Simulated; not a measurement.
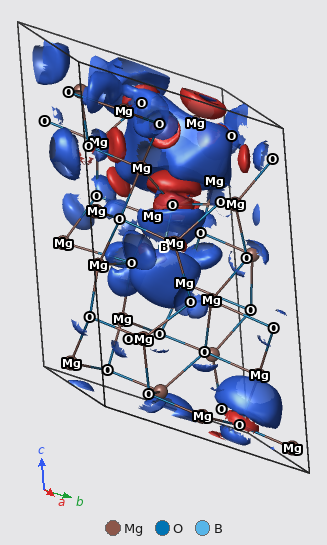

Figure. Interstitial B in MgO (48-site supercell, charge +1 at the neutral defect's positions). Change of density from the neutral defect, for each electron removed, positive where density is lost: blue surfaces at +0.004 and red ones at −0.004 1/Å³, in the supercell (defect at the centre) seen slightly off an axis (the regions close to the nuclei are left out). Cores are masked to 0.9 Å (Mg), 0.6 Å (O) and 0.7 Å (B).

Host space group P6_3mc; k mesh 2×2×2, Gaussian smearing of 0.05 eV; spin-polarised; the charge is compensated by a uniform background, with no correction for the cell's size. The B atom has relaxed 0.6 Å away from where it was put; distances are from its end position. The host cell comes from a database of computed structures, not from a measurement. Periodic copies of the defect are only 7.6 Å apart, so its states may overlap. The defect started at one place with small seeded moments; other sites and spin states weren't tried.

Method: DFT PBE, scalar-relativistic, plane waves, PAW.

The plotted fields are those of the smooth pseudo-waves, so they aren't physical inside the PAW spheres.

Does the defect hold the charge?

The map is the change of the whole density, so it holds the host's screening as well as the carrier: under 10 % of it stands above the even share that like atoms far from the site hold, and about 15 % lies on the three atoms within 1.7 Å of the site, out of 49. The largest shares are on one O atom 1.4 Å from the site (10 %), one O atom 5.1 Å from the site (under 10 %), one O atom 5.6 Å from the site (under 10 %) and one Mg atom 4.3 Å from the site (under 10 %).
Shares are sums over atomic cells sized by the Bader volumes.
The moment goes from 0.5 to 0.0 μB; a value that isn't whole means levels partly filled, by the smearing or over the k-points.
The neutral cell has no gap at its Fermi level: its highest electrons sit in a partly filled band, so moments needn't be whole; PBE's narrow gaps, its spreading of carriers and the small cell can add to this.

Cost: 4 timed runs behind this (inputs of 48 to 49 atoms) took 7.7 s to 14 min of wall time each, on 4 threads of Arm Neoverse V2. Launch command: `dft run input.yaml --threads 4 --pin off --max-ram 10240MiB --backend cpu --events-out ev --progress --plain --runs-dir out`. The machines were shared with other jobs. The program was a development build.
